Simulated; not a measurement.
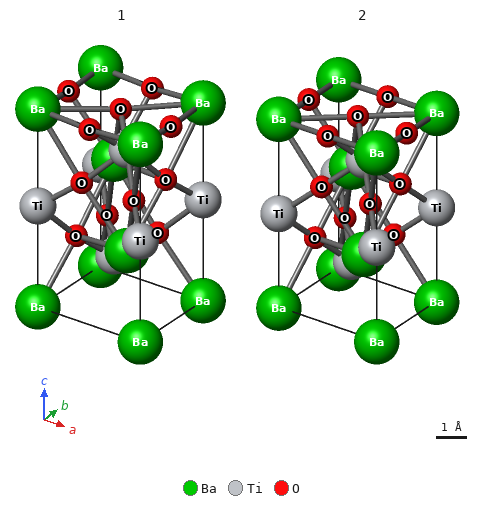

Two geometries of solid BaTiO₃ (set up in R3m): one is the relaxed structure, the other was perturbed away from it. The picture is a ball-and-stick view of the conventional cell (3 times the calculation's cell), seen slightly off an axis. Lengths and directions refer to the drawn axes.

Method: DFT PBE+U, scalar-relativistic, plane waves, PAW. Set-up: plane-wave cutoff 420 eV; k-point mesh 6 × 6 × 6; occupations gaussian; smearing width 0.02 eV; U Ti 4.0 eV; no spin polarisation.

Question: Which is the distorted one, and what does the distortion cost?

Answer: Structure 2 is the perturbed one. Equal strain along all axes, −4.5 %, is applied. The cell is then held and the atoms relaxed. It costs 111 meV per atom. Pressure: 0.0 GPa before, 25.7 GPa after. The principal stresses (compression positive) are 24.8 GPa along c and 26.1 GPa across it. Cell: a = b 5.721 → 5.464 Å (−4.5 %), c 7.039 → 6.722 Å (−4.5 %). Volume −12.9 %. The Ti atom moves most relative to the cell: 0.11 Å along −c. By element the largest moves are Ti 0.11 Å, O 0.06 Å, Ba 0.05 Å. Among the bonded contacts that change: O–Ti 2.153 → 1.936 Å, Ba–O 2.942 → 2.741 Å, Ba–O 2.863 → 2.732 Å, Ba–O 2.799 → 2.739 Å. The space group (tolerance 0.01 Å) goes from R3m (No. 160) to R-3m (No. 166).

Wall time of the runs with 5 atoms in the input, where recorded: PBE+U single point, 9.6 s; PBE+U relaxation, 16 s. They ran on one thread of Arm Neoverse V1. Launch command: `dft run input.yaml --threads 1 --pin off --max-ram 2560MiB --backend cpu --events-out ev --progress --plain --runs-dir out`. Each time covers all that its run computed. The hosts were shared with other jobs. The program was a development build.
